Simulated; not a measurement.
## Geometry relaxation, with input and output: TiO2 (part 2 of 2)

The same run, continued: TiO2 (I4₁/amd, 6 atoms in the cell); DFT PBE, scalar-relativistic, plane waves, PAW, no spin polarisation; cutoff 420 eV, 10×10×10 k-mesh, fixed occupations. The structure derives from an entry of the Crystallography Open Database.

Geometry of the input (Å; fractional positions):
```
-1.8969  1.8969  4.7996
1.8969  -1.8969  4.7996
1.8969  1.8969  -4.7996
Ti 0.0000  0.0000  0.0000
Ti 0.7500  0.2500  0.5000
O  0.2077  0.2077  -0.0000
O  0.9577  0.4577  0.5000
O  0.5423  0.0423  0.5000
O  0.7923  0.7923  -0.0000
```

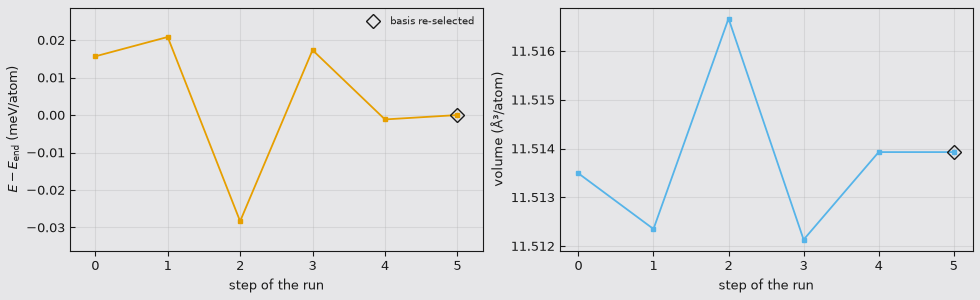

*Progress of the relaxation, step by step (the first geometry is step 0 here and step 1 in the log).*

The atoms keep their places relative to the cell (all moves are under 0.005 Å). The space group stays I4_1/amd (No. 141). After 4 geometry steps the energy has fallen by next to nothing (0.0 meV per atom). With the target pressure of 2.3 GPa, the enthalpy E + pV changes by next to nothing (0.0 meV per atom). Largest force component: 0.00098 eV/Å at the start, under 0.0001 eV/Å at the end. The pressure goes from 2.22 to 2.30 GPa. A last SCF at the same geometry on a re-selected plane-wave basis shifts the energy by +0.0 meV per atom. (Atoms are counted from 1 in the order of the input.)

```
basis re-selected at this cell: Δ(F+E_penalty+E_count) = +6.447e-6 eV, ΔP = +0.000 GPa vs the last step (what re-selecting the basis moved, of the pressure what is left beyond the Pulay correction that the steps carried, after the strain that the cell walked since its last selection, with what the two solves' SCF thresholds leave and, on support functions, any second-order correction that the steps lacked; it is no measure of the basis error at this ecutwfc). This SCF's stress stands 1.45e-2 GPa from its target on what of the cell is left free (relax.cell.stress_tol is 2.00e-2 GPa) and its largest allowed force component is 1.05e-6 eV/Å (relax.f_tol is 2.00e-3 eV/Å): within both
SCF converged after 6 iterations
Free energy (F): -7277.493486 eV
Harris-Foulkes:  -7277.493486 eV  (|F-HF|=9.09e-13)
Internal energy: -7277.493486 eV  (E = F + TS)
E sigma→0 (E₀):  -7277.493486 eV
Fermi energy:    7.142142 eV
--- Per-component energies (eV) ---
  E_band       = -463.589739
  E_kinetic    = 1246.496812
  E_local      = -3591.532132  (includes V_loc(G=0)·N_el)
  E_nonlocal   = 196.454078
  E_hartree    = 1392.208655
  E_xc         = -492.494064
  E_vxc        = -623.662626  (∫ρ·V_xc dr)
  E_paw        = -2721.993658  (= ΣΔE_a)
  E_vpaw       = -475.773354  (= ΣTr[D̂ρ^β])
  E_aug_tail   = 0.010123  (compensation charges beyond the density's cutoff)
  E_ewald      = -3306.643300
  E_smearing   = -0.000000  (= −TS)
  E_closure    = -0.000000  (closes the sum)
  Σ components = -7277.493486   (vs F -7277.493486, Δ=0.00e0)
--- Forces (eV/Å), atoms counted from 1 ---
  atom   1  Ti    -0.00000000     0.00000000    -0.00000000
  atom   2  Ti     0.00000000     0.00000000     0.00000000
  atom   3  O      0.00000000     0.00000000    -0.00000105
  atom   4  O     -0.00000000     0.00000000    -0.00000105
  atom   5  O     -0.00000000     0.00000000     0.00000105
  atom   6  O      0.00000000    -0.00000000     0.00000105
  max |Σ_I F_I| component: 4.55e-18 eV/Å
--- Stress (GPa, compression-positive) ---
        2.293352      -0.000000       0.000000
       -0.000000       2.293352      -0.000000
        0.000000      -0.000000       2.314468
  P = ⅓ Tr σ = 2.3004 GPa (23.004 kbar)
--- Band table (eV; the first three rows and the last of 102) ---
  k-point 0: bands = ["-49.2251", "-49.1691", "-25.6822", "-25.4570", "-25.4570", "-25.3905", "-25.3905", "-25.3083", "-10.4572", "-9.4448", "-9.3340", "-8.9785", "3.2438", "3.3633", "3.3633", "3.7407", "5.1199", "5.1199", "5.1644", "6.3665", "6.3665", "6.3695", "6.7015", "6.7015", "9.2707", "9.9706", "11.1271", "11.1271", "11.1442", "11.1442"]
  k-point 1: bands = ["-49.2233", "-49.1701", "-25.6811", "-25.4744", "-25.4630", "-25.4003", "-25.3907", "-25.3052", "-10.3627", "-9.3874", "-9.2941", "-8.9522", "3.1586", "3.2267", "3.2492", "3.7530", "4.9242", "5.2072", "5.2725", "6.1429", "6.1607", "6.2325", "6.4074", "6.8219", "9.6887", "10.0335", "10.7082", "10.9322", "10.9723", "11.0989"]
  k-point 2: bands = ["-49.2184", "-49.1731", "-25.6783", "-25.5163", "-25.4780", "-25.4260", "-25.3890", "-25.3027", "-10.1019", "-9.2424", "-9.1847", "-8.8848", "2.7786", "2.9982", "3.1709", "3.8446", "4.5155", "4.9976", "5.2149", "5.4703", "5.5696", "6.0251", "6.5468", "6.9217", "10.0732", "10.2795", "10.4528", "10.7540", "10.8125", "11.2424"]
  k-point 101: bands = ["-49.1972", "-49.1972", "-25.4984", "-25.4984", "-25.4790", "-25.4790", "-25.3683", "-25.3683", "-9.8946", "-9.8946", "-9.2355", "-9.2355", "3.4466", "3.4466", "3.4908", "3.4908", "5.1462", "5.1462", "5.8095", "5.8095", "5.8950", "5.8950", "7.0334", "7.0334", "9.6090", "9.6090", "10.8871", "10.8871", "11.3973", "11.3973"]
--- Relaxed structure (5 steps of the walk, 5 accepted, 1 SCFs on fresh bases) ---
  F+E_penalty+E_count = -7277.49348642 eV   max|allowed force component| = 1.048e-6 eV/Å   (the final SCF, on the basis selected at the relaxed cell)
  cell:  # Å, volume = 69.0836 Å³
    - [-1.8954844112563622, 1.8954844112563622, 4.807003887174367]
    - [1.8954844112563622, -1.8954844112563622, 4.807003887174367]
    - [1.8954844112563622, 1.8954844112563622, -4.807003887174367]
  atoms:
    - { symbol: Ti, position: [-2.258965339904503e-20, -2.258965339904501e-20, 1.1732723385106491e-36] }
    - { symbol: Ti, position: [0.75, 0.2500000000000001, 0.5] }
    - { symbol: O, position: [0.20751589778439944, 0.20751589778439944, 2.732634596056588e-35] }
    - { symbol: O, position: [0.9575158977843994, 0.45751589778439944, 0.5] }
    - { symbol: O, position: [0.5424841022156006, 0.04248410221560057, 0.49999999999999994] }
    - { symbol: O, position: [0.7924841022156008, 0.7924841022156008, -2.8801101517719794e-35] }
```

### Trajectory as extended XYZ (Å, eV, eV/Å), 6 frames, from step=1 to step=6
```
6
Lattice="-1.8969 1.8969 4.7996 1.8969 -1.8969 4.7996 1.8969 1.8969 -4.7996" Properties=species:S:1:pos:R:3:forces:R:3 step=1 energy=-7277.49339 pressure_GPa=2.22
Ti    0.0000    0.0000    0.0000    0.0000   0.0000   0.0000
Ti    0.0000    1.8969    2.3998    0.0000   0.0000   0.0000
O     0.0000    0.0000    1.9939    0.0000   0.0000  -0.0010
O     0.0000    1.8969    4.3937    0.0000   0.0000  -0.0010
O     0.0000    1.8969    0.4059    0.0000   0.0000   0.0010
O     0.0000    0.0000    7.6052    0.0000   0.0000   0.0010
6
Lattice="-1.8965 1.8965 4.8014 1.8965 -1.8965 4.8014 1.8965 1.8965 -4.8014" Properties=species:S:1:pos:R:3:forces:R:3 step=2 energy=-7277.49336 pressure_GPa=2.27
Ti    0.0000    0.0000    0.0000    0.0000   0.0000   0.0000
Ti    0.0000    1.8965    2.4007    0.0000   0.0000   0.0000
O     0.0000    0.0000    1.9940    0.0000   0.0000   0.0013
O     0.0000    1.8965    4.3948    0.0000   0.0000   0.0013
O     0.0000    1.8965    0.4067    0.0000   0.0000  -0.0013
O     0.0000    0.0000    7.6088    0.0000   0.0000  -0.0013
6
Lattice="-1.8955 1.8955 4.8081 1.8955 -1.8955 4.8081 1.8955 1.8955 -4.8081" Properties=species:S:1:pos:R:3:forces:R:3 step=3 energy=-7277.49366 pressure_GPa=2.26
Ti    0.0000    0.0000    0.0000    0.0000   0.0000   0.0000
Ti    0.0000    1.8955    2.4041    0.0000   0.0000   0.0000
O     0.0000    0.0000    1.9953    0.0000   0.0000  -0.0012
O     0.0000    1.8955    4.3994    0.0000   0.0000  -0.0012
O     0.0000    1.8955    0.4087    0.0000   0.0000   0.0012
O     0.0000    0.0000    7.6209    0.0000   0.0000   0.0012
6
Lattice="-1.8954 1.8954 4.8068 1.8954 -1.8954 4.8068 1.8954 1.8954 -4.8068" Properties=species:S:1:pos:R:3:forces:R:3 step=4 energy=-7277.49338 pressure_GPa=2.33
Ti    0.0000    0.0000    0.0000    0.0000   0.0000   0.0000
Ti    0.0000    1.8954    2.4034    0.0000   0.0000   0.0000
O     0.0000    0.0000    1.9950    0.0000   0.0000   0.0002
O     0.0000    1.8954    4.3984    0.0000   0.0000   0.0002
O     0.0000    1.8954    0.4084    0.0000   0.0000  -0.0002
O     0.0000    0.0000    7.6186    0.0000   0.0000  -0.0002
6
Lattice="-1.8955 1.8955 4.8070 1.8955 -1.8955 4.8070 1.8955 1.8955 -4.8070" Properties=species:S:1:pos:R:3:forces:R:3 step=5 energy=-7277.49349 pressure_GPa=2.30
Ti    0.0000    0.0000    0.0000    0.0000   0.0000   0.0000
Ti    0.0000    1.8955    2.4035    0.0000   0.0000   0.0000
O     0.0000    0.0000    1.9951    0.0000   0.0000   0.0000
O     0.0000    1.8955    4.3986    0.0000   0.0000   0.0000
O     0.0000    1.8955    0.4084    0.0000   0.0000   0.0000
O     0.0000    0.0000    7.6189    0.0000   0.0000   0.0000
6
Lattice="-1.8955 1.8955 4.8070 1.8955 -1.8955 4.8070 1.8955 1.8955 -4.8070" Properties=species:S:1:pos:R:3:forces:R:3 step=6 energy=-7277.49349 pressure_GPa=2.30
Ti    0.0000    0.0000    0.0000    0.0000   0.0000   0.0000
Ti    0.0000    1.8955    2.4035    0.0000   0.0000   0.0000
O     0.0000    0.0000    1.9951    0.0000   0.0000   0.0000
O     0.0000    1.8955    4.3986    0.0000   0.0000   0.0000
O     0.0000    1.8955    0.4084    0.0000   0.0000   0.0000
O     0.0000    0.0000    7.6189    0.0000   0.0000   0.0000
```

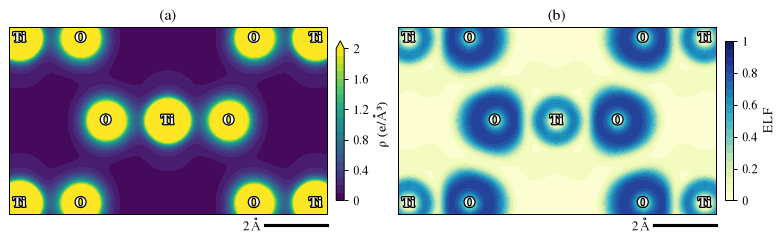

*(a) valence pseudo-density; (b) electron localisation function on the (110) plane of the conventional cell.*

Atoms in the plane: Ti and O. Ti–O (2.00 Å): ρ is about 0.65 e/Å³ halfway; the ELF is about 0.20 at the midpoint. Away from the nuclei the density in this plane falls to 0.02 e/Å³ at its lowest. The strong features right at Ti lie inside the PAW spheres (semicore, d or f shells) and say nothing about bonding. Core electrons are frozen (PAW), so the fields are smoothed inside the atomic spheres.

### Summary

```csv
quantity,value
outcome,converged
space group (tolerance 0.01 Å),I4₁/amd (141)
electrons treated,48
free energy,−7277.4935 eV
Fermi energy,7.142 eV
gap on the k-point mesh,2.13 eV
pressure,2.30 GPa
final volume,69.08 Å³
largest force (length of the vector) at the end,under 0.001 eV/Å
final cell,"a = 5.504 Å, b = 5.504 Å, c = 5.504 Å, α = 139.71°, β = 139.71°, γ = 58.29°"
hardware,"4 threads of AMD EPYC (Zen 3), 16 GiB of memory available, shared host"
wall time,17 s (CPU time 62 s)
peak memory,0.58 GiB
```
